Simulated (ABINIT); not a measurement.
## Phonon calculation, with input and output: Al (part 3 of 3)

Continued. System: Al (P-1, 4 atoms in the cell). Method: Kohn-Sham DFT of a periodic cell, LDA, PseudoDojo NC SR LDA v0.4.1 standard, no spin polarisation (ABINIT 10.8.3); cutoff 435.38 eV, 6×6×2 k-mesh, methfessel-paxton of 0.1 eV. The structure derives from a Materials Project entry. The settings are looser than a standard set-up, so the numbers are not reference values.

Geometry of the input (Å; fractional positions):
```
2.8534  0.0615  0.0325
-1.3735  2.3744  -0.0249
0.1057  -0.0322  9.2704
Al 0.6667  0.3333  0.7500
Al 0.0000  -0.0000  0.5000
Al 0.3333  0.6667  0.2500
Al 0.0000  0.0000  0.0000
```

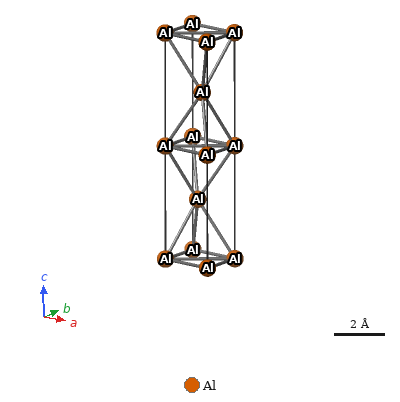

Fig. 1: The structure as given in the input (ball-and-stick view of the cell of the calculation, set on other vectors, seen slightly off an axis). An atom can appear more than once, as a periodic image.

**The program's output, continued**
```
--- !BeginCycle
iteration_state: {dtset: 2, }
solver: {iscf: 7, nstep: 80, nline: 4, wfoptalg: 0, }
tolerances: {tolvrs: 1.00E-06, }
...

     iter   2DEtotal(Ha)        deltaE(Ha) residm    vres2
-ETOT  1  0.21797058992959     -1.313E+01 1.554E-01 2.093E+01
 ETOT  2  0.20578641618977     -1.218E-02 1.510E-02 5.619E+00
 ETOT  3  0.20506139342449     -7.250E-04 1.319E-03 1.364E+00
 ETOT  4  0.20483822656660     -2.232E-04 2.291E-04 8.395E-04
 ETOT  5  0.20483805487401     -1.717E-07 1.046E-04 3.253E-07

 At SCF step    5       vres2   =  3.25E-07 < tolvrs=  1.00E-06 =>converged.
================================================================================

 ----iterations are completed or convergence reached----

 Mean square residual over all n,k,spin=   37.061E-08; max=  10.464E-05

 2DEtotal=    0.2048380549E+00 Ha. Also 2DEtotal=    0.557392742905E+01 eV
    (2DErelax=   -1.3140353132E+01 Ha. 2DEnonrelax=    1.3345191187E+01 Ha)
    (  non-var. 2DEtotal :    2.0484716955E-01 Ha)

--------------------------------------------------------------------------------
 Perturbation wavevector (in red.coord.)   0.000000  0.000000  0.000000
 Perturbation : displacement of atom   4   along direction   2
 The set of symmetries contains only one element for this perturbation.
 symkpt : not enough symmetry to change the number of k points.

--------------------------------------------------------------------------------

--------------------------------------------------------------------------------

 dfpt_looppert : total number of electrons, from k and k+q
  fully or partially occupied states are    1.200000E+01 and    1.200000E+01.
 Initialisation of the first-order wave-functions :
  ireadwf=   0

--- !BeginCycle
iteration_state: {dtset: 2, }
solver: {iscf: 7, nstep: 80, nline: 4, wfoptalg: 0, }
tolerances: {tolvrs: 1.00E-06, }
...

     iter   2DEtotal(Ha)        deltaE(Ha) residm    vres2
-ETOT  1  0.20319261392685     -1.238E+01 1.219E-01 6.795E+00
 ETOT  2  0.19181558327186     -1.138E-02 9.524E-02 2.470E-01
 ETOT  3  0.19173812177401     -7.746E-05 2.289E-03 7.163E-02
 ETOT  4  0.19172708597611     -1.104E-05 1.332E-03 5.577E-03
 ETOT  5  0.19172616191898     -9.241E-07 8.280E-05 1.008E-06
 ETOT  6  0.19172616162825     -2.907E-10 6.423E-05 2.386E-09

 At SCF step    6       vres2   =  2.39E-09 < tolvrs=  1.00E-06 =>converged.
================================================================================

 ----iterations are completed or convergence reached----

 Mean square residual over all n,k,spin=   14.461E-08; max=  64.230E-06

 2DEtotal=    0.1917261616E+00 Ha. Also 2DEtotal=    0.521713463753E+01 eV
    (2DErelax=   -1.2392100735E+01 Ha. 2DEnonrelax=    1.2583826896E+01 Ha)
    (  non-var. 2DEtotal :    1.9172616027E-01 Ha)

--------------------------------------------------------------------------------
 Perturbation wavevector (in red.coord.)   0.000000  0.000000  0.000000
 Perturbation : displacement of atom   4   along direction   3
 The set of symmetries contains only one element for this perturbation.
 symkpt : not enough symmetry to change the number of k points.

--------------------------------------------------------------------------------

--------------------------------------------------------------------------------

 dfpt_looppert : total number of electrons, from k and k+q
  fully or partially occupied states are    1.200000E+01 and    1.200000E+01.
 Initialisation of the first-order wave-functions :
  ireadwf=   0

--- !BeginCycle
iteration_state: {dtset: 2, }
solver: {iscf: 7, nstep: 80, nline: 4, wfoptalg: 0, }
tolerances: {tolvrs: 1.00E-06, }
...

     iter   2DEtotal(Ha)        deltaE(Ha) residm    vres2
-ETOT  1   86.232285169982     -2.779E+02 4.205E+00 4.068E+05
 ETOT  2   34.581329310250     -5.165E+01 7.191E-01 1.077E+05
 ETOT  3   17.055104227823     -1.753E+01 9.484E-02 1.295E+02
 ETOT  4   17.032903268137     -2.220E-02 8.816E-02 4.017E-02
 ETOT  5   17.032880293794     -2.297E-05 7.656E-03 8.177E-04
 ETOT  6   17.032880053661     -2.401E-07 7.217E-03 4.684E-06
 ETOT  7   17.032880052684     -9.774E-10 7.483E-04 4.136E-07

 At SCF step    7       vres2   =  4.14E-07 < tolvrs=  1.00E-06 =>converged.
================================================================================

 ----iterations are completed or convergence reached----

 Mean square residual over all n,k,spin=   16.625E-07; max=  74.826E-05

 2DEtotal=    0.1703288005E+02 Ha. Also 2DEtotal=    0.463488277995E+03 eV
    (2DErelax=   -3.4711060463E+02 Ha. 2DEnonrelax=    3.6414348469E+02 Ha)
    (  non-var. 2DEtotal :    1.7032882654E+01 Ha)

================================================================================

 ---- first-order wavefunction calculations are completed ----

 ==> Compute Derivative Database <==

  Dynamical matrix, in cartesian coordinates,
   if specified in the inputs, asr has been imposed
     j1       j2             matrix element
  dir pert dir pert     real part    imaginary part

   1    1   1    1         0.0111598786        -0.0000000000
   1    1   2    1        -0.0004214768        -0.0000000000
   1    1   3    1        -0.0027635895        -0.0000000000
   1    1   1    2        -0.0050944149         0.0000000000
   1    1   2    2         0.0006236501         0.0000000000
   1    1   3    2         0.0020562389        -0.0000000000
   1    1   1    3        -0.0013762062        -0.0000000000
   1    1   2    3         0.0000620359         0.0000000000
   1    1   3    3         0.0000271129         0.0000000000
   1    1   1    4        -0.0046892575        -0.0000000000
   1    1   2    4        -0.0002642093        -0.0000000000
   1    1   3    4         0.0006802377         0.0000000000

   2    1   1    1        -0.0004215018        -0.0000000000
   2    1   2    1         0.0118055120         0.0000000000
   2    1   3    1         0.0010185317        -0.0000000000
   2    1   1    2         0.0006735891         0.0000000000
   2    1   2    2        -0.0048688958        -0.0000000000
   2    1   3    2        -0.0003321011         0.0000000000
   2    1   1    3         0.0000620359         0.0000000000
   2    1   2    3        -0.0015042651         0.0000000000
   2    1   3    3        -0.0001298244         0.0000000000
   2    1   1    4        -0.0003141232        -0.0000000000
   2    1   2    4        -0.0054323510        -0.0000000000
   2    1   3    4        -0.0005566062        -0.0000000000

   3    1   1    1        -0.0027643149        -0.0000000000
   3    1   2    1         0.0010181587        -0.0000000000
   3    1   3    1         0.0535357879        -0.0000000000
   3    1   1    2         0.0023936330        -0.0000000000
   3    1   3    2        -0.0315317247        -0.0000000000
   3    1   1    3         0.0000271129         0.0000000000
   3    1   2    3        -0.0001298244         0.0000000000
   3    1   3    3         0.0093768128         0.0000000000
   3    1   1    4         0.0003435691         0.0000000000
   3    1   2    4        -0.0008835350        -0.0000000000
   3    1   3    4        -0.0313808760         0.0000000000

   1    2   1    1        -0.0050944494        -0.0000000000
   1    2   2    1         0.0006736159        -0.0000000000
   1    2   3    1         0.0023931072         0.0000000000
   1    2   1    2         0.0078195357         0.0000000000
   1    2   2    2        -0.0011474668         0.0000000000
   1    2   3    2        -0.0037546963        -0.0000000000
   1    2   1    3        -0.0050944494        -0.0000000000
   1    2   2    3         0.0006736159        -0.0000000000
   1    2   3    3         0.0023931072         0.0000000000
   1    2   1    4         0.0023693630         0.0000000000
   1    2   2    4        -0.0001997649         0.0000000000
   1    2   3    4        -0.0010315180         0.0000000000

   2    2   1    1         0.0006235917        -0.0000000000
   2    2   2    1        -0.0048689023         0.0000000000
   2    2   1    2        -0.0011471684         0.0000000000
   2    2   2    2         0.0069174210        -0.0000000000
   2    2   3    2         0.0001576374        -0.0000000000
   2    2   1    3         0.0006235917        -0.0000000000
   2    2   2    3        -0.0048689023        -0.0000000000
   2    2   1    4        -0.0001000150         0.0000000000
   2    2   2    4         0.0028203835         0.0000000000
   2    2   3    4        -0.0001473323         0.0000000000

   3    2   1    1         0.0020565270         0.0000000000
   3    2   2    1        -0.0003319053        -0.0000000000
   3    2   3    1        -0.0315316783         0.0000000000
   3    2   1    2        -0.0037542346        -0.0000000000
   3    2   2    2         0.0001578590        -0.0000000000
   3    2   3    2         0.0558165914        -0.0000000000
   3    2   1    3         0.0020565270         0.0000000000
   3    2   2    3        -0.0003319053         0.0000000000
   3    2   3    3        -0.0315316783        -0.0000000000
   3    2   1    4        -0.0003588193         0.0000000000
   3    2   2    4         0.0005059516         0.0000000000
   3    2   3    4         0.0072467652         0.0000000000

   1    3   1    1        -0.0013762062         0.0000000000
   1    3   2    1         0.0000620359        -0.0000000000
   1    3   3    1         0.0000271129        -0.0000000000
   1    3   1    2        -0.0050944149         0.0000000000
   1    3   2    2         0.0006236501         0.0000000000
   1    3   3    2         0.0020562389        -0.0000000000
   1    3   1    3         0.0111598786        -0.0000000000
   1    3   2    3        -0.0004214768        -0.0000000000
   1    3   3    3        -0.0027635895         0.0000000000
   1    3   1    4        -0.0046892575        -0.0000000000
   1    3   2    4        -0.0002642093        -0.0000000000
   1    3   3    4         0.0006802377         0.0000000000

   2    3   1    1         0.0000620359        -0.0000000000
   2    3   2    1        -0.0015042651        -0.0000000000
   2    3   3    1        -0.0001298244        -0.0000000000
   2    3   1    2         0.0006735891         0.0000000000
   2    3   2    2        -0.0048688958         0.0000000000
   2    3   3    2        -0.0003321011        -0.0000000000
   2    3   1    3        -0.0004215018        -0.0000000000
   2    3   2    3         0.0118055120        -0.0000000000
   2    3   3    3         0.0010185317         0.0000000000
   2    3   1    4        -0.0003141232        -0.0000000000
   2    3   2    4        -0.0054323510         0.0000000000
   2    3   3    4        -0.0005566062         0.0000000000

   3    3   1    1         0.0000271129        -0.0000000000
   3    3   2    1        -0.0001298244        -0.0000000000
   3    3   3    1         0.0093768128        -0.0000000000
   3    3   1    2         0.0023936330        -0.0000000000
   3    3   3    2        -0.0315317247         0.0000000000
   3    3   1    3        -0.0027643149         0.0000000000
   3    3   2    3         0.0010181587         0.0000000000
   3    3   3    3         0.0535357879         0.0000000000
   3    3   1    4         0.0003435691         0.0000000000
   3    3   2    4        -0.0008835350         0.0000000000
   3    3   3    4        -0.0313808760        -0.0000000000

   1    4   1    1        -0.0046892888         0.0000000000
   1    4   2    1        -0.0003140918         0.0000000000
   1    4   3    1         0.0003437908        -0.0000000000
   1    4   1    2         0.0023693929         0.0000000000
   1    4   2    2        -0.0000999287         0.0000000000
   1    4   3    2        -0.0003591519         0.0000000000
   1    4   1    3        -0.0046892888         0.0000000000
   1    4   2    3        -0.0003140918         0.0000000000
   1    4   3    3         0.0003437908        -0.0000000000
   1    4   1    4         0.0070091847        -0.0000000000
   1    4   2    4         0.0007281124        -0.0000000000
   1    4   3    4        -0.0003284296         0.0000000000

   2    4   1    1        -0.0002642573         0.0000000000
   2    4   2    1        -0.0054323514         0.0000000000
   2    4   3    1        -0.0008834146         0.0000000000
   2    4   1    2        -0.0001998294         0.0000000000
   2    4   2    2         0.0028203698         0.0000000000
   2    4   3    2         0.0005058425         0.0000000000
   2    4   1    3        -0.0002642573         0.0000000000
   2    4   2    3        -0.0054323514        -0.0000000000
   2    4   3    3        -0.0008834146        -0.0000000000
   2    4   1    4         0.0007283441        -0.0000000000
   2    4   2    4         0.0080443331        -0.0000000000
   2    4   3    4         0.0012609867        -0.0000000000

   3    4   1    1         0.0006804490        -0.0000000000
   3    4   2    1        -0.0005564474         0.0000000000
   3    4   3    1        -0.0313809701        -0.0000000000
   3    4   1    2        -0.0010319452         0.0000000000
   3    4   2    2        -0.0001485789         0.0000000000
   3    4   3    2         0.0072467661         0.0000000000
   3    4   1    3         0.0006804490        -0.0000000000
   3    4   2    3        -0.0005564474        -0.0000000000
   3    4   3    3        -0.0313809701         0.0000000000
   3    4   1    4        -0.0003289527         0.0000000000
   3    4   2    4         0.0012614737        -0.0000000000
   3    4   3    4         0.0555151742         0.0000000000

  Phonon wavevector (reduced coordinates) :  0.00000  0.00000  0.00000
 Phonon energies in Hartree :
  -2.095479E-08  0.000000E+00  0.000000E+00  3.008879E-04  3.137715E-04
   4.972265E-04  5.218878E-04  6.224855E-04  6.525677E-04  9.506391E-04
   9.940320E-04  1.601971E-03
 Phonon frequencies in cm-1    :
  -4.599045E-03  0.000000E+00  0.000000E+00  6.603726E+01  6.886489E+01
   1.091286E+02  1.145411E+02  1.366198E+02  1.432221E+02  2.086412E+02
   2.181648E+02  3.515921E+02

== END DATASET(S) ==============================================================
================================================================================

 -outvars: echo values of variables after computation  --------
            acell      1.0000000000E+00  1.0000000000E+00  1.0000000000E+00 Bohr
           etotal1    -9.4502168981E+00
           etotal2     1.7032880053E+01
            fcart1    -5.1666745713E-04 -2.6396824177E-04  2.4235299110E-04
                      -0.0000000000E+00 -0.0000000000E+00 -0.0000000000E+00
                       5.1666745713E-04  2.6396824177E-04 -2.4235299110E-04
                      -0.0000000000E+00 -0.0000000000E+00 -0.0000000000E+00
            fcart2     0.0000000000E+00  0.0000000000E+00  0.0000000000E+00
                       0.0000000000E+00  0.0000000000E+00  0.0000000000E+00
                       0.0000000000E+00  0.0000000000E+00  0.0000000000E+00
                       0.0000000000E+00  0.0000000000E+00  0.0000000000E+00
            rprim      5.3921501932E+00  1.1617091350E-01  6.1444444900E-02
                      -2.5954689123E+00  4.4869468131E+00 -4.6963473600E-02
                       1.9965334450E-01 -6.0936108600E-02  1.7518603993E+01
           strten1     1.4212467096E-04 -8.6535802715E-05 -4.6710065723E-05
                       1.0624737300E-05 -8.0056413632E-06  1.6429100114E-04
           strten2     0.0000000000E+00  0.0000000000E+00  0.0000000000E+00
                       0.0000000000E+00  0.0000000000E+00  0.0000000000E+00
           xangst      1.5236866656E+00  8.0826216613E-01  6.9662271619E+00
                       5.2825999959E-02 -1.6122999985E-02  4.6352229968E+00
                       6.1905333294E-02  1.5953568323E+00  2.3118818318E+00
                       0.0000000000E+00  0.0000000000E+00  0.0000000000E+00
             xred      6.6666666667E-01  3.3333333333E-01  7.5000000000E-01
                      -1.6031601820E-18 -2.2844500245E-20  5.0000000000E-01
                       3.3333333333E-01  6.6666666667E-01  2.5000000000E-01
                       0.0000000000E+00  0.0000000000E+00  0.0000000000E+00
 Calculation completed.
```

**File anaddb.abo**
```
.Version 10.8.3 of ANADDB
================================================================================

 -outvars_anaddb: echo values of input variables ----------------------

 Miscellaneous information :
         asr         1
      chneut         0
 First list of wavevector (reduced coord.) :
       nph1l         1
       qph1l
                     0.00000000E+00  0.00000000E+00  0.00000000E+00    1.000E+00

================================================================================

 read the DDB information and perform some checks

  ==== Info on the Cryst% object ====
 Real(R)+Recip(G) space primitive vectors, cartesian coordinates (Bohr,Bohr^-1):
 R(1)=  5.3921502  0.1161709  0.0614444  G(1)=  0.1831918  0.1059491 -0.0017192
 R(2)= -2.5954689  4.4869468 -0.0469635  G(2)= -0.0047519  0.2201286  0.0008198
 R(3)=  0.1996533 -0.0609361 17.5186040  G(3)= -0.0006553  0.0002185  0.0570904
 Unit cell volume ucvol=  4.2907053E+02 bohr^3
 Angles (23,13,12)=  9.10185138E+01  8.86987860E+01  1.18816378E+02 degrees
 Time-reversal symmetry is present
 Reduced atomic positions [iatom, xred, symbol]:
    1)    0.6666667  0.3333333  0.7500000  Al
    2)   -0.0000000 -0.0000000  0.5000000  Al
    3)    0.3333333  0.6666667  0.2500000  Al
    4)    0.0000000  0.0000000  0.0000000  Al

 DDB file with 3 blocks has been read.

================================================================================

 Treat the first list of vectors

  Phonon wavevector (reduced coordinates) :  0.00000  0.00000  0.00000
 Phonon energies in Hartree :
  -2.095478E-08  0.000000E+00  0.000000E+00  3.008879E-04  3.137715E-04
   4.972265E-04  5.218878E-04  6.224855E-04  6.525677E-04  9.506391E-04
   9.940320E-04  1.601971E-03
 Phonon frequencies in cm-1    :
  -4.599043E-03  0.000000E+00  0.000000E+00  6.603726E+01  6.886489E+01
   1.091286E+02  1.145411E+02  1.366198E+02  1.432221E+02  2.086412E+02
   2.181648E+02  3.515921E+02

 Analysis of degeneracies and characters (maximum tolerance=1.00E-06 a.u.)
 For each vibration mode, or group of modes if degenerate,
 the characters are given for each symmetry operation (see the list in the log file).
 Symmetry characters of vibration mode #   1
       degenerate with vibration modes #   2 to    3
  3.0 -3.0
 Symmetry characters of vibration mode #   4
  1.0 -1.0
 Symmetry characters of vibration mode #   5
  1.0 -1.0
 Symmetry characters of vibration mode #   6
  1.0  1.0
 Symmetry characters of vibration mode #   7
  1.0  1.0
 Symmetry characters of vibration mode #   8
  1.0 -1.0
 Symmetry characters of vibration mode #   9
  1.0 -1.0
 Symmetry characters of vibration mode #  10
  1.0  1.0
 Symmetry characters of vibration mode #  11
  1.0 -1.0
 Symmetry characters of vibration mode #  12
  1.0 -1.0

================================================================================

 anaddb : the run completed successfully.
```

**Results in brief**

| quantity | value |
| --- | --- |
| outcome | converged |
| space group (tolerance 0.01 Å) | P-1 (2) |
| electrons treated | 12 |
| free energy | −257.1535 eV |
| Fermi energy | 7.896 eV |
| gap on the k-point mesh | none (metallic) |
| pressure | −0.09 GPa |
| largest force (length of the vector) | 0.032 eV/Å |
| hardware | 1 thread of Arm Neoverse V1, 112 GiB of memory available, shared host |
| wall time | 2.1 min |
| peak memory | 0.09 GiB |

Settings noted for this run: k set to [6, 6, 2] (from [13, 13, 4]). The settings depart from the standard set-up of this series, which can bear on the numbers. Points of doubt noted for this run: k mesh coarse for metal response.
